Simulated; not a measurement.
## What a change does: single-point calculation on MoS$_{2}$

System: MoS$_{2}$ (12 atoms in the cell).
Method of the first run: DFT PBE+D3(BJ), scalar-relativistic, plane waves, PAW, no spin polarisation.

The structure derives from a Materials Project entry. Text and figures count atoms from 1; the logs count them from 0 in places.

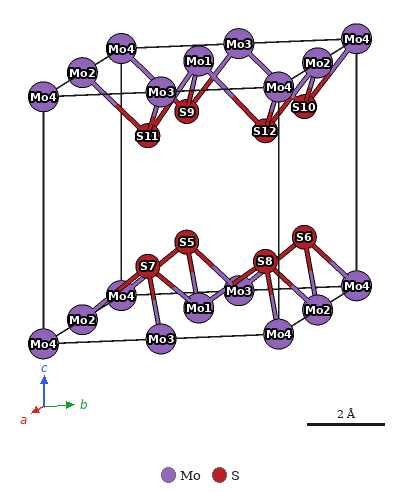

Fig. 1: The structure as given in the input (ball-and-stick view of the cell of the calculation, seen slightly off an axis; atoms are numbered from 1 in the order of the input). Near neighbours in the crystal (not all of them lie inside the picture): Mo has 6 S at 2.18 to 2.57 Å; S has 3 Mo at 2.18 to 2.57 Å.

**Input, the first run**
```yaml
crystal:
  lattice:
    - [6.299447994, 1.0e-10, 0.0]
    - [-3.1497239971, 5.4554819926, 0.0]
    - [0.0, 0.0, 6.6475426602]
  atoms:
    - { symbol: Mo, position: [0.4687533164, 0.4843766582, 0.0220916463] }
    - { symbol: Mo, position: [0.5, 0.0, 0.0] }
    - { symbol: Mo, position: [0.0, 0.5, 0.0] }
    - { symbol: Mo, position: [0.0, 0.0, 0.0] }
    - { symbol: S, position: [0.1666666667, 0.3333333333, 0.2356692374] }
    - { symbol: S, position: [0.1666666667, 0.8333333333, 0.2356692374] }
    - { symbol: S, position: [0.6666666667, 0.3333333333, 0.2356692374] }
    - { symbol: S, position: [0.6666666667, 0.8333333333, 0.2356692374] }
    - { symbol: S, position: [0.1666666667, 0.3333333333, 0.7643307626] }
    - { symbol: S, position: [0.1666666667, 0.8333333333, 0.7643307626] }
    - { symbol: S, position: [0.6666666667, 0.3333333333, 0.7643307626] }
    - { symbol: S, position: [0.6666666667, 0.8333333333, 0.7643307626] }
basis:
  ecutwfc: 420
kpoints:
  mp_grid: { grid: [6, 6, 4] }
hamiltonian:
  xc: pbe
  dispersion: d3bj
scf:
  occupations: { method: gaussian, width: 0.05 }
output:
  forces: true
  stress: true
  eigenvalues: true
```

Launched with:
```bash
dft run input.yaml --threads 1 --pin off --max-ram 2560MiB --backend cpu --events-out ev --progress --plain --runs-dir out
```

Hardware: 1 thread of AMD EPYC (Zen 5), 32 GiB of memory available, shared host.

**Output, shortened to warnings, some set-up lines, iterations and results (the first run)**
```
Basis set: ecut = 420 eV, 4487 PW (Γ), exchange–correlation on 90×90×90 points (8 copies of the dense FFT grid, shifted against one another)
Symmetry: 2 space group operations
k-points: 47 of 144 (time reversal used)
Initial density: superposition of atomic densities (neutral atoms: chi_scale 0, normalization atom), corrected by the library's trained network
[...]
SCF iter   1: F=—  HF=-27055.101998 eV  |F-HF|=—  |Δ(HF+E_count)|=         —  Δρ=5.83e-3  dr2=3.99e-2  ethr=1.77e-3  ⟨swp⟩=6.9  Hψ=12755  notcnv=0
SCF iter   2: F=—  HF=-27055.114219 eV  |F-HF|=—  |Δ(HF+E_count)|=   1.22e-2  Δρ=3.31e-3  dr2=1.05e-2  ethr=3.83e-5  ⟨swp⟩=2.1  Hψ=5619  notcnv=0  defer=34
SCF iter   3: F=—  HF=-27055.124225 eV  |F-HF|=—  |Δ(HF+E_count)|=   1.00e-2  Δρ=1.52e-3  dr2=1.11e-2  ethr=1.01e-5  ⟨swp⟩=2.0  Hψ=4386  notcnv=0  defer=14
SCF iter   4: F=—  HF=-27055.123978 eV  |F-HF|=—  |Δ(HF+E_count)|=   2.47e-4  Δρ=3.86e-4  dr2=7.60e-4  ethr=1.01e-5  ⟨swp⟩=2.0  Hψ=3822  notcnv=0  defer=14
SCF iter   5: F=—  HF=-27055.124022 eV  |F-HF|=—  |Δ(HF+E_count)|=   4.39e-5  Δρ=1.88e-4  dr2=1.40e-4  ethr=7.30e-7  ⟨swp⟩=2.0  Hψ=3926  notcnv=0  defer=14
SCF iter   6: F=—  HF=-27055.124092 eV  |F-HF|=—  |Δ(HF+E_count)|=   6.96e-5  Δρ=8.44e-5  dr2=4.68e-5  ethr=1.34e-7  ⟨swp⟩=2.0  Hψ=4117  notcnv=0  defer=14
SCF iter   7: F=—  HF=-27055.123856 eV  |F-HF|=—  |Δ(HF+E_count)|=   2.36e-4  Δρ=7.60e-5  dr2=3.42e-5  ethr=4.50e-8  ⟨swp⟩=2.0  Hψ=4165  notcnv=0  defer=73
SCF iter   8: F=—  HF=-27055.123856 eV  |F-HF|=—  |Δ(HF+E_count)|=   4.38e-7  Δρ=2.49e-5  dr2=2.33e-6  ethr=3.29e-8  ⟨swp⟩=2.0  Hψ=3805  notcnv=0  defer=73
SCF iter   9: F=-27055.123857 eV  HF=-27055.123857 eV  |F-HF|=9.49e-8  |Δ(HF+E_count)|=   1.79e-6  Δρ=5.56e-6  dr2=9.40e-8  ethr=9.62e-11  ⟨swp⟩=7.4  Hψ=13304  notcnv=0
SCF 1 converged in 9 iterations: F = -27055.123857 eV  dr2 = 9.40e-8
SCF converged after 9 iterations
Free energy (F): -27055.123857 eV
Harris-Foulkes:  -27055.123857 eV  (|F-HF|=9.49e-8)
Internal energy: -27055.123857 eV  (E = F + TS)
E sigma→0 (E₀):  -27055.123857 eV
Fermi energy:    10.137501 eV
--- Per-component energies (eV) ---
  E_band       = -727.951536
  E_kinetic    = 2629.631873
  E_local      = -9275.422945  (includes V_loc(G=0)·N_el)
  E_nonlocal   = 797.574897
  E_hartree    = 3678.232671
  E_xc         = -1515.707983
  E_vxc        = -1622.195911  (∫ρ·V_xc dr)
  E_paw        = -17606.634642  (= ΣΔE_a)
  E_vpaw       = -614.007705  (= ΣTr[D̂ρ^β])
  E_aug_tail   = 0.000163  (compensation charges beyond the density's cutoff)
  E_ewald      = -5758.026074
  E_disp       = -4.771818  (pairwise vdW)
  E_smearing   = -0.000000  (= −TS)
  E_closure    = 0.000000  (closes the sum)
  Σ components = -27055.123857   (vs F -27055.123857, Δ=0.00e0)
--- Forces (eV/Å), atoms counted from 1 ---
  atom   1  Mo     4.16942431     2.40721825    -4.10735219
  atom   2  Mo    -0.10155780    -0.05863442    -0.12850359
  atom   3  Mo    -0.43950856    -0.06979802    -0.21684523
  atom   4  Mo    -0.28020114    -0.34572657    -0.21684523
  atom   5  S     -2.05035533    -1.18377320     2.10950229
  atom   6  S      0.02931465     0.01692482     0.11208060
  atom   7  S     -0.04203593    -0.24154081     0.43653155
  atom   8  S     -0.23019844     0.08436622     0.43653155
  atom   9  S     -0.27991571    -0.16160941     0.09877577
  atom  10  S      0.07800825     0.04503808     0.09104257
  atom  11  S     -0.65343778     0.14682565     0.69257645
  atom  12  S     -0.19956414    -0.63930654     0.69257645
  max |Σ_I F_I| component: 7.10e-5 eV/Å
--- Stress (GPa, compression-positive) ---
        1.680504       0.964820      -0.936772
        0.964820       0.566425      -0.540845
       -0.936772      -0.540845       1.164963
  P = ⅓ Tr σ = 1.1373 GPa (11.373 kbar)
```

For the second run the input was changed thus:
```diff
-    - { symbol: Mo, position: [0.4687533164, 0.4843766582, 0.0220916463] }
+    - { symbol: Mo, position: [0.5208311224, 0.5104155612, -0.0147277642] }
-  dispersion: d3bj
+  dispersion: d3bjatm
+  initial_density: { chi_scale: 0.3 }
```

How does the second run compare with the first run?

The total energies belong to different models, so their difference says nothing on which is more stable or more accurate. The gap on the mesh goes from 0.84 to 1.02 eV. The pressure goes from 1.14 to 0.92 GPa. The largest force goes from 6.328 to 3.873 eV/Å. The SCF takes 13 iterations against 9. The two runs start from different initial densities, which also moves the count.

**Output, shortened to warnings, some set-up lines, iterations and results (the second run)**
```
Basis set: ecut = 420 eV, 4487 PW (Γ), exchange–correlation on 90×90×90 points (8 copies of the dense FFT grid, shifted against one another)
Symmetry: 2 space group operations
k-points: 47 of 144 (time reversal used)
Initial density: superposition of atomic densities (chi_scale 0.3, normalization cell, long waves kept (reshape's long-wave potential 0.32 eV rms))
[...]
SCF iter   1: F=—  HF=-27064.297083 eV  |F-HF|=—  |Δ(HF+E_count)|=         —  Δρ=7.02e-2  dr2=5.40e1  ethr=3.10e-3  ⟨swp⟩=7.1  Hψ=12733  notcnv=0
SCF iter   2: F=—  HF=-27057.325977 eV  |F-HF|=—  |Δ(HF+E_count)|=    6.97e0  Δρ=4.18e-2  dr2=6.60e0  ethr=3.10e-3  ⟨swp⟩=4.7  Hψ=8054  notcnv=0  defer=218
SCF iter   3: F=—  HF=-27055.863235 eV  |F-HF|=—  |Δ(HF+E_count)|=    1.46e0  Δρ=1.72e-2  dr2=3.04e0  ethr=3.10e-3  ⟨swp⟩=2.2  Hψ=4885  notcnv=0  defer=113
SCF iter   4: F=—  HF=-27055.204020 eV  |F-HF|=—  |Δ(HF+E_count)|=   6.59e-1  Δρ=6.32e-3  dr2=1.77e-1  ethr=2.92e-3  ⟨swp⟩=2.8  Hψ=4799  notcnv=0  defer=117
SCF iter   5: F=—  HF=-27055.239514 eV  |F-HF|=—  |Δ(HF+E_count)|=   3.55e-2  Δρ=7.55e-3  dr2=3.30e-1  ethr=1.70e-4  ⟨swp⟩=3.6  Hψ=4909  notcnv=0  defer=98
SCF iter   6: F=—  HF=-27055.212648 eV  |F-HF|=—  |Δ(HF+E_count)|=   2.69e-2  Δρ=1.74e-3  dr2=1.36e-2  ethr=1.70e-4  ⟨swp⟩=3.9  Hψ=4535  notcnv=0  defer=98
SCF iter   7: F=—  HF=-27055.218929 eV  |F-HF|=—  |Δ(HF+E_count)|=   6.28e-3  Δρ=6.39e-4  dr2=1.46e-3  ethr=1.31e-5  ⟨swp⟩=2.0  Hψ=4437  notcnv=0  defer=97
SCF iter   8: F=—  HF=-27055.220247 eV  |F-HF|=—  |Δ(HF+E_count)|=   1.32e-3  Δρ=6.16e-4  dr2=1.98e-3  ethr=1.40e-6  ⟨swp⟩=2.1  Hψ=4497  notcnv=0  defer=97
SCF iter   9: F=—  HF=-27055.220101 eV  |F-HF|=—  |Δ(HF+E_count)|=   1.45e-4  Δρ=1.62e-4  dr2=7.91e-5  ethr=1.40e-6  ⟨swp⟩=2.0  Hψ=3896  notcnv=0  defer=97
SCF iter  10: F=—  HF=-27055.219882 eV  |F-HF|=—  |Δ(HF+E_count)|=   2.20e-4  Δρ=4.33e-5  dr2=3.53e-6  ethr=7.60e-8  ⟨swp⟩=2.3  Hψ=4671  notcnv=0  defer=97
SCF iter  11: F=—  HF=-27055.219895 eV  |F-HF|=—  |Δ(HF+E_count)|=   1.38e-5  Δρ=1.64e-5  dr2=1.02e-6  ethr=3.39e-9  ⟨swp⟩=2.8  Hψ=5329  notcnv=0  defer=97
SCF iter  12: F=—  HF=-27055.219896 eV  |F-HF|=—  |Δ(HF+E_count)|=   6.88e-7  Δρ=7.59e-6  dr2=2.38e-7  ethr=9.85e-10  ⟨swp⟩=2.0  Hψ=4434  notcnv=0  defer=97
SCF iter  13: F=-27055.219896 eV  HF=-27055.219896 eV  |F-HF|=5.69e-9  |Δ(HF+E_count)|=   2.50e-8  Δρ=1.35e-6  dr2=4.96e-9  ethr=9.62e-11  ⟨swp⟩=10.4  Hψ=12037  notcnv=0
SCF 1 converged in 13 iterations: F = -27055.219896 eV  dr2 = 4.96e-9
SCF converged after 13 iterations
Free energy (F): -27055.219896 eV
Harris-Foulkes:  -27055.219896 eV  (|F-HF|=5.69e-9)
Internal energy: -27055.219896 eV  (E = F + TS)
E sigma→0 (E₀):  -27055.219896 eV
Fermi energy:    10.202398 eV
--- Per-component energies (eV) ---
  E_band       = -727.761267
  E_kinetic    = 2628.436641
  E_local      = -9266.968704  (includes V_loc(G=0)·N_el)
  E_nonlocal   = 797.217471
  E_hartree    = 3674.616772
  E_xc         = -1515.487315
  E_vxc        = -1621.910023  (∫ρ·V_xc dr)
  E_paw        = -17606.454271  (= ΣΔE_a)
  E_vpaw       = -613.772638  (= ΣTr[D̂ρ^β])
  E_aug_tail   = 0.000164  (compensation charges beyond the density's cutoff)
  E_ewald      = -5762.111546
  E_disp       = -4.469108  (pairwise vdW)
  E_smearing   = -0.000000  (= −TS)
  E_closure    = 0.000000  (closes the sum)
  Σ components = -27055.219896   (vs F -27055.219896, Δ=0.00e0)
--- Forces (eV/Å), atoms counted from 1 ---
  atom   1  Mo    -2.44355968    -1.41078984     2.65336149
  atom   2  Mo     0.05163715     0.02981272     0.15453937
  atom   3  Mo     0.28217337     0.01863306     0.10852347
  atom   4  Mo     0.15722338     0.23505277     0.10852347
  atom   5  S      0.61542252     0.35531436    -0.64295924
  atom   6  S     -0.03804888    -0.02196753    -0.06643223
  atom   7  S      0.04770785     0.14738952    -0.25238108
  atom   8  S      0.15149700    -0.03237855    -0.25238108
  atom   9  S      0.23754514     0.13714675    -0.09062492
  atom  10  S     -0.01642601    -0.00948356    -0.07181808
  atom  11  S      0.81149379    -0.30300476    -0.82419117
  atom  12  S      0.14333708     0.85427662    -0.82419117
  max |Σ_I F_I| component: 3.12e-5 eV/Å
--- Stress (GPa, compression-positive) ---
        0.621715      -0.484921      -0.273865
       -0.484921       1.181654      -0.158116
       -0.273865      -0.158116       0.943388
  P = ⅓ Tr σ = 0.9156 GPa (9.156 kbar)
```

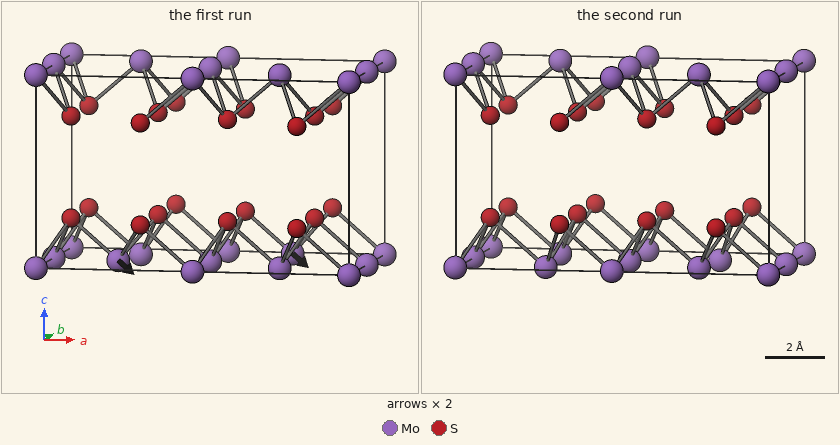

Fig. 2: The two input geometries at one scale (ball-and-stick view of the cell 2 times as large as that of the calculation, set on its symmetry axes, seen slightly off an axis). The black arrows on the first give the shifts of the atoms relative to the cell, magnified 2 times. The atom that moves furthest is a Mo atom (0.37 Å). S stays in place. The lattice vectors keep their values. Among the contacts that change: Mo–S 2.175 → 2.550 Å, Mo–S 2.566 → 2.296 Å, Mo–S 2.379 → 2.426 Å.

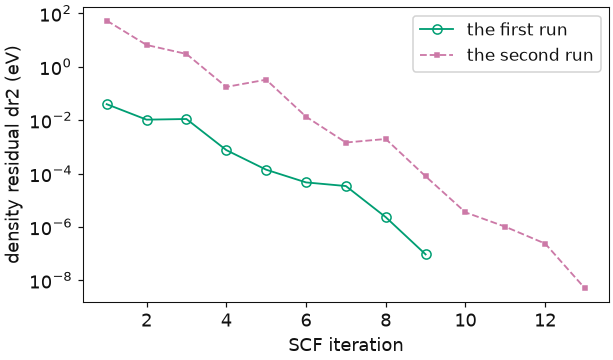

Fig. 3: Convergence of the two runs: density residual dr2 against the SCF iteration. The first run takes 9 iterations in all, and the second run takes 13.

**The two runs side by side**

```tsv
quantity	the first run	the second run
outcome	converged	converged
free energy per atom (eV)	−2254.5937	−2254.6017
gap on the mesh (eV)	0.84	1.02
pressure (GPa)	1.14	0.92
largest force (eV/Å)	6.328	3.873
SCF iterations	9	13
irreducible k-points	47	47
plane waves at Γ	4487	4487
wall time (shared host)	16 s	19 s
```
